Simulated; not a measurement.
# Calculations on Te2Au

### Relaxation

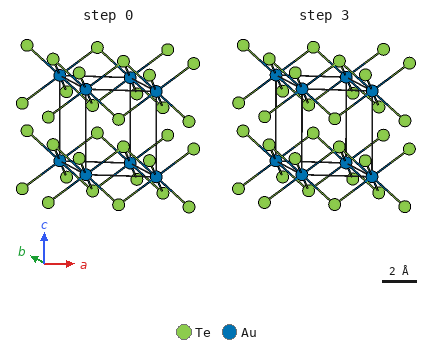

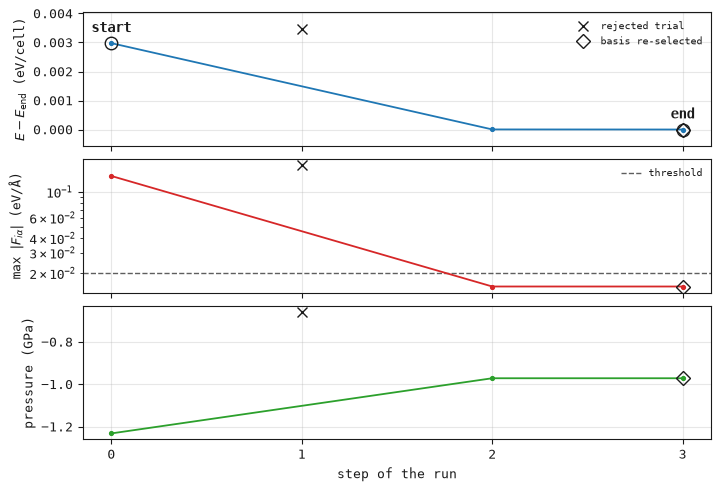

First and last geometry of a relaxation of solid Te₂Au (built on the Te2Au-type type), with the history of the run. The picture is a ball-and-stick view of the cell of the calculation, reduced to other axes, seen slightly off an axis. Lengths and directions refer to the drawn axes.

These are results of DFT r2SCAN, scalar-relativistic, plane waves, PAW, not measurements. Set-up: plane-wave cutoff 500 eV; k-point mesh 10 × 10 × 8; occupations gaussian; smearing width 0.05 eV; no spin polarisation; cell relaxed at fixed volume; force threshold 0.02 eV/Å; at most 40 steps.

> Did the run converge, and what did it change?

It converged. The largest moves relative to the cell, 0.018 Å, are those of Te atoms. Au stays in place. The drawn cell changes at constant volume: a 4.217 → 4.208 Å (−0.2 %), b 4.223 → 4.218 Å (−0.1 %), c 5.181 → 5.202 Å (+0.4 %), β 90.0° → 89.8°. Near-neighbour distances that change, for instance: Au–Te 2.826 → 2.814 Å, Au–Te 2.882 → 2.874 Å. The space group stays C2/m (No. 12). The energy falls by 3.0 meV per cell of the calculation in 1 accepted move (3 points after the start). The largest force component goes from 0.14 to 0.015 eV/Å. Pressure: −1.23 GPa at the start and −0.97 GPa at the end. The line search rejected the trial step at point 1 of the run, counted from 0. The SCF was repeated once at an unchanged geometry on a basis and grid sized afresh for the cell, which shifted the energy by less than 0.05 meV per cell of the calculation at most.

```
step  E − E(0), meV/atom  largest force component, eV/Å  pressure, GPa                      note
   0                0.00                         0.1375          -1.23                          
   1                0.17                         0.1697          -0.66                  rejected
   2               -0.99                         0.0154          -0.97                          
   3               -0.99                         0.0154          -0.97  same geometry, new basis
```

### Relaxation

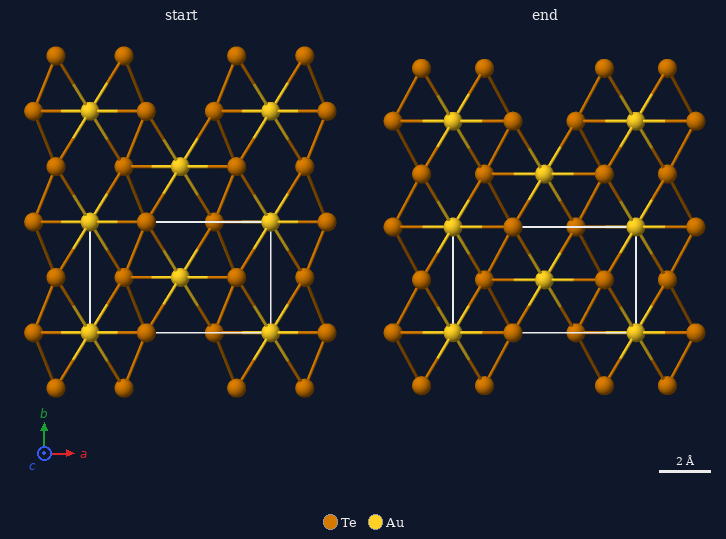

The structure of solid Te2Au (built on the Te2Au-type type) (coarse preliminary run) before (left) and after (right) a relaxation, at one scale.

A ball-and-stick model of the conventional cell (2 times the calculation's cell), repeated 1 × 2 × 1 with one cell outlined, seen along the c axis. Lengths and directions refer to the drawn axes.

Computed with DFT PBE, scalar-relativistic, plane waves, PAW.

Input
```yaml
crystal:
  lattice:
    - [3.6064419482, -2.2108206518, 0.0]
    - [3.6064419482, 2.2108206518, 0.0]
    - [-0.0035517609, 0.0, 5.0858406553]
  atoms:
    - { symbol: Te, position: [0.6884, 0.6884, 0.7122] }
    - { symbol: Te, position: [0.3116, 0.3116, 0.2878] }
    - { symbol: Au, position: [0.0, 0.0, 0.0] }
basis:
  ecutwfc: 420
  ecutrho_ratio: 4
kpoints:
  mp_grid: { grid: [6, 6, 4] }
hamiltonian:
  xc: pbe
scf:
  occupations: { method: gaussian, width: 0.05 }
output:
  forces: true
  stress: true
  eigenvalues: true
relax:
  f_tol: 0.03
  max_steps: 60
  cell: { stress_tol: 0.3 }
```

Launched with:
```bash
dft run input.yaml --threads 4 --pin off --max-ram 7168MiB --backend cpu --events-out ev --progress --plain --runs-dir out
```

> Summarise the run.

The largest moves relative to the cell, 0.12 Å, are those of Te1 and Te2. Te2 goes roughly along +a. Au stays in place. The drawn cell changes as follows: a 7.213 → 7.301 Å (+1.2 %), b 4.422 → 4.223 Å (−4.5 %), c 5.086 → 5.181 Å (+1.9 %); the volume changes by −1.5 %. Some distances before and after: Te1–Au3 2.681 → 2.826 Å, Te1–Au3 (another image) 2.980 → 2.882 Å, Te1–Te2 3.215 → 3.234 Å. Among the angles between lasting bonds that change: Te2–Te1–Te2 86.9° → 81.5°, Te2–Te1–Au3 86.9° → 91.4°, Te2–Te1–Au3 97.7° → 93.5°. The space group stays C2/m (No. 12). After 6 accepted moves (7 points after the start) the energy has fallen by 19.2 meV per atom. Largest force component: 0.21 eV/Å at the start, 0.0038 eV/Å at the end. The pressure goes from 0.83 to −0.04 GPa. The SCF was repeated once at an unchanged geometry on a basis and grid sized afresh for the cell, which shifted the energy by 0.1 meV per atom at most.

### A change

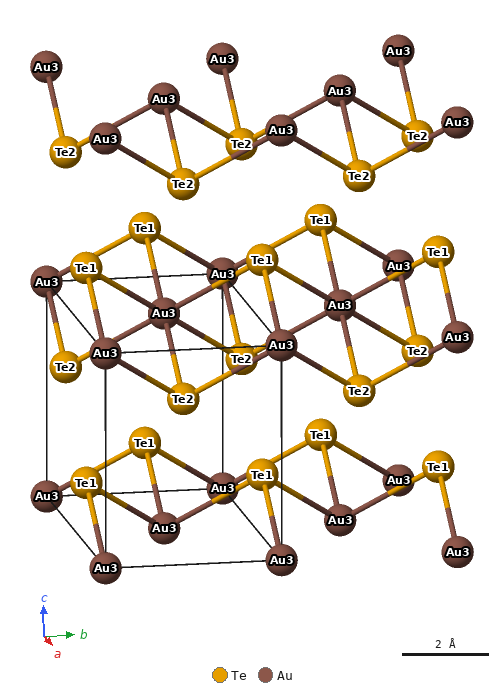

This is solid Te$_{2}$Au (built on the Te2Au-type type). A ball-and-stick model of the conventional cell (2 times the calculation's cell), repeated 1 × 2 × 2 with one cell outlined, seen slightly off an axis. Lengths and directions refer to the drawn axes.

The calculation used DFT r2SCAN, scalar-relativistic, plane waves, PAW. Settings: plane-wave cutoff 500 eV; k-point mesh 10 × 10 × 8; occupations gaussian; smearing width 0.05 eV; no spin polarisation.

Now this is done to it. The cell is strained by −1.0 % along b and none across it (volume −1.0 %), the atoms keeping their fractional coordinates. No relaxation follows.

**Predict the response.**

It costs 1.0 meV per atom. Pressure: 0.0 GPa before, 0.8 GPa after. The principal stresses (compression positive) are 1.3 GPa along b, 0.8 GPa along [1 0 2], 0.4 GPa along [1 0 −1]. The largest forces, 0.034 eV/Å, act on Te1 and Te2. Near-neighbour distances before and after: Au–Te 2.865 → 2.850 Å. The space group stays C2/m (No. 12).

Wall-clock times with 3 atoms in the input: PBE cell relaxation, 27 s; r2SCAN single point, 32 s; r2SCAN fixed-volume relaxation (2 runs), 2.1 min each. They ran on 4 threads of Arm Neoverse N1. The times give a sense of scale, and aren't a controlled comparison. The hosts were shared, so the times are rough. The program was a development build.
